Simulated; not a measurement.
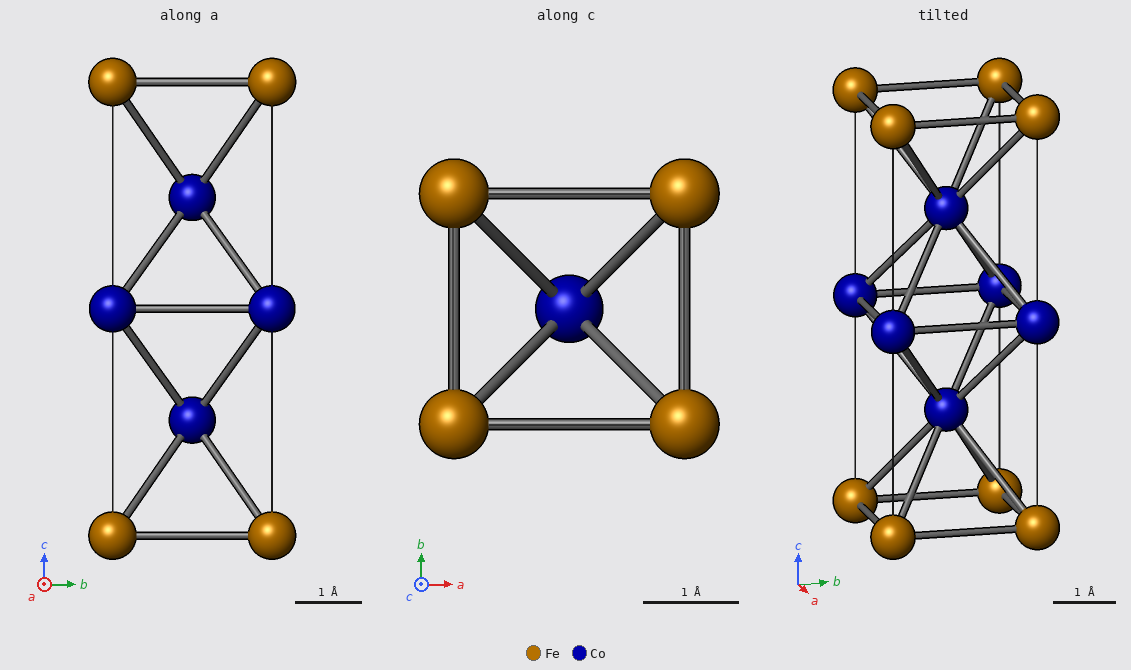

A ball-and-stick rendering, viewed along the a axis, along the c axis and slightly off an axis. The parallelepiped is the conventional unit cell.

Contacts drawn as bonds: Co–Co up to 2.70 Å, Co–Fe up to 2.75 Å, Fe–Fe up to 2.72 Å (cut-off distances).

Q: Find the formula by counting the atoms in the cell.

A: FeCo3. The cell holds 1 Fe, 3 Co, counting shared atoms by their share.

Q: What lattice type does the structure have?

A: Primitive tetragonal.

Q: Which of the 230 space groups is it?

A: P4/mmm (No. 123), with Fe on 1a, Co on 2h and Co on 1b.

Q: How far does the bonding extend?

A: The bonds build a three-dimensional framework.

It goes back to a structure listed in the Materials Project. It is drawn as it came out of a relaxation with DFT LDA, scalar-relativistic, plane waves, PAW.

Time and hardware: a run of the LDA cell relaxation behind this (4 atoms in its input) needed 4 min on one thread of Intel Xeon Platinum 8559C (Emerald Rapids), with a peak memory of 1 GiB. The host was shared, so the time is rough. The program was a development build.
